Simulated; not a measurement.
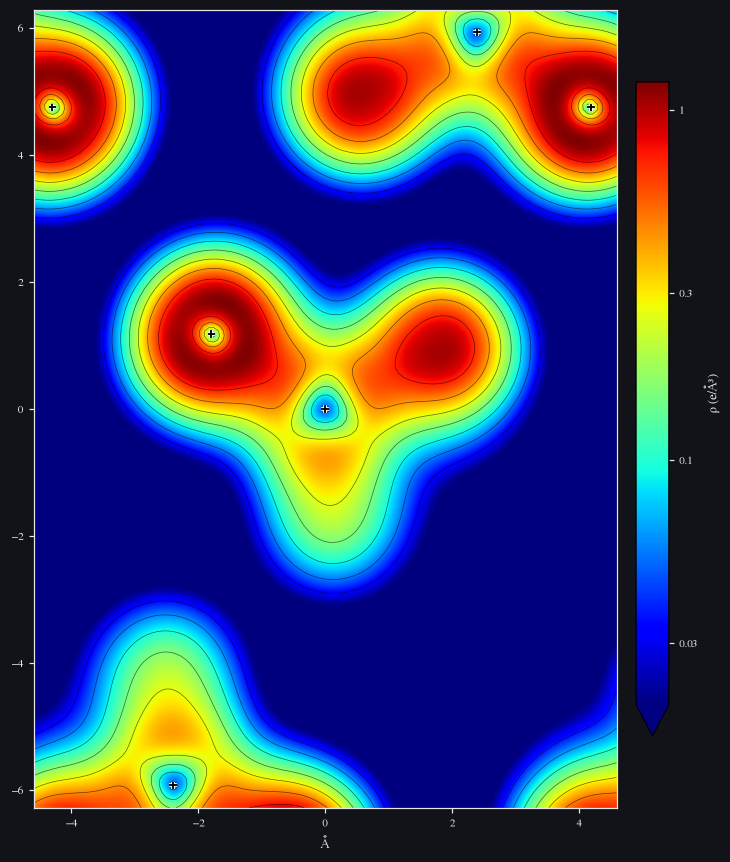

The valence charge density (pseudo) on a plane through atoms (crosses mark nuclei in the plane).

These are results of DFT PBE, scalar-relativistic, plane waves, PAW, not measurements.

Candidates:
A. SiS2, a = 6.37 Å, b = 11.09 Å, c = 5.59 Å, α = 90.00°, β = 90.00°, γ = 90.00°. Space group Ibam; a cell that goes back to a database of computed crystals (as listed there, or changed since), not necessarily the ambient phase.
B. MgTe, a = 4.61 Å, b = 4.61 Å, c = 7.50 Å, α = 90.00°, β = 90.00°, γ = 120.00°. Space group P6₃mc; a cell that goes back to a database of computed crystals (as listed there, or changed since), not necessarily the ambient phase.
C. CaF2, a = 5.51 Å, b = 5.51 Å, c = 5.51 Å, α = 90.00°, β = 90.00°, γ = 90.00°. Space group Fm-3m.

Which system is this?

Candidate A: SiS2 on the (111) plane of the conventional cell, which holds Si and S. Si–S (2.15 Å): the density is about 0.81 e/Å³ at the midpoint.

Timing: 3 timed runs behind this (PBE cell relaxation; inputs of 3 to 6 atoms) took 2.6 to 67 s of wall time each, on 1 to 4 threads of Arm Neoverse V1. The hosts were shared, and the program was a development build.
